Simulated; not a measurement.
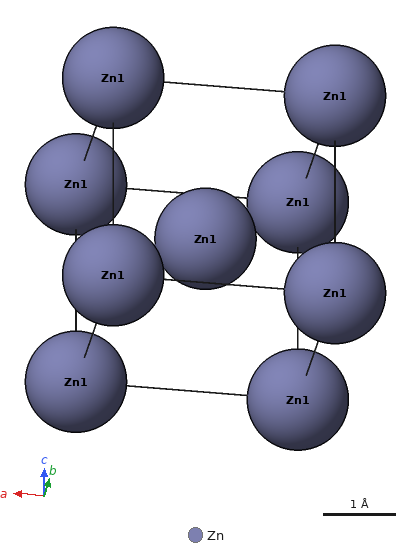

This is a symmetric starting cell of Zn. The picture is a spheres-only view of the conventional cell (2 times the calculation's cell), seen from a free direction. Lengths and directions refer to the drawn axes.

Computed with an electronic-structure code, DFT PBE, scalar-relativistic, plane waves, PAW. (plane-wave cutoff 420 eV; k-point mesh 18 × 18 × 18; occupations gaussian; smearing width 0.1 eV; no spin polarisation)

Change: All lengths are scaled by −1.9 % (volume −5.6 %), the atoms keeping their fractional coordinates. No relaxation follows. The starting cell wasn't computed here and needn't be at equilibrium, so the pressure needn't be due to the change alone.

Input file:
```yaml
crystal:
  lattice:
    - [-1.5391468451, 1.5391468451, 1.5391468451]
    - [1.5391468451, -1.5391468451, 1.5391468451]
    - [1.5391468451, 1.5391468451, -1.5391468451]
  atoms:
    - { symbol: Zn, position: [0.0, 0.0, 0.0] }
basis:
  ecutwfc: 420
kpoints:
  mp_grid: { grid: [18, 18, 18] }
hamiltonian:
  xc: pbe
scf:
  occupations: { method: gaussian, width: 0.1 }
output:
  forces: true
  stress: true
  eigenvalues: true
```

Launched with:
```bash
dft run input.yaml --threads 1 --pin off --max-ram 1331MiB --backend cpu --events-out ev --progress --plain --runs-dir out
```

Question: Predict the response.

Answer: The pressure is 4.0 GPa (not all of it need come from the change, since the unchanged cell can be under pressure at this level too). All forces vanish by symmetry. Some distances before and after: Zn–Zn 2.718 → 2.666 Å. The space group stays Im-3m (No. 229).

Drawn alike, the variant:

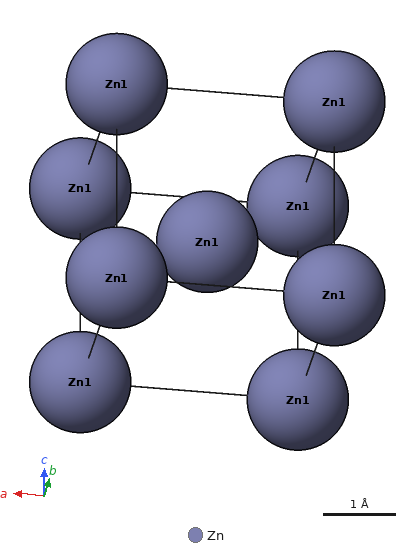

The PBE single point behind this took 3.5 s of wall time on one thread (processor not recorded). The program was a development build.
